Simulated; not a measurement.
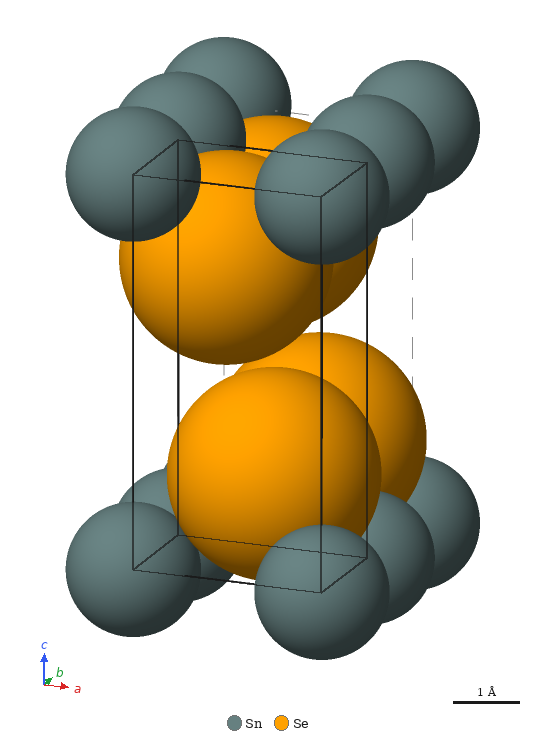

The image is a space-filling drawing of a crystal, viewed slightly off an axis. A block of 1×2×1 cells is shown, with one conventional unit cell in solid outline.

SnSe2, space group P-3m1 (No. 164), a = 3.81 Å, b = 3.81 Å, c = 6.14 Å, α = 90.00°, β = 90.00°, γ = 120.00°.

Method used: DFT PBE+D3(BJ), scalar-relativistic, plane waves, PAW. It ran with a cutoff energy of 420 eV, k-points about 0.18 Å⁻¹ apart, Gaussian smearing of 0.05 eV, no spin polarisation.

**Is it conducting or gapped at this level?**

A semiconductor at this level, with a gap of 0.71 eV on the k-mesh (the true edges may lie between mesh points, so the gap can be somewhat smaller).

**How far is the cell from zero pressure?**

The computed pressure is 3.0 GPa (compressed: it would expand). The stress isn't hydrostatic: its largest component is 3.8 GPa in size.

Source of the structure: a structure as deposited in the Crystallography Open Database. Earlier steps of the study may have refined or changed the cell and positions. A calculation with the program used it as input.

At this level of theory the cell isn't at rest (force components up to 0.7 eV/Å), so its distances can differ from those at equilibrium, the more so the softer the solid.

Cost: the PBE+D3(BJ) single point behind this (12 atoms in its input) took 84 s (wall time) on 2 threads of Arm Neoverse V2, with a peak memory of 1.7 GiB. Launch command: `dft run input.yaml --threads 2 --pin off --max-ram 5120MiB --backend cpu --events-out ev --progress --plain --runs-dir out`. The host was shared, so the time is rough. The program was a development build.
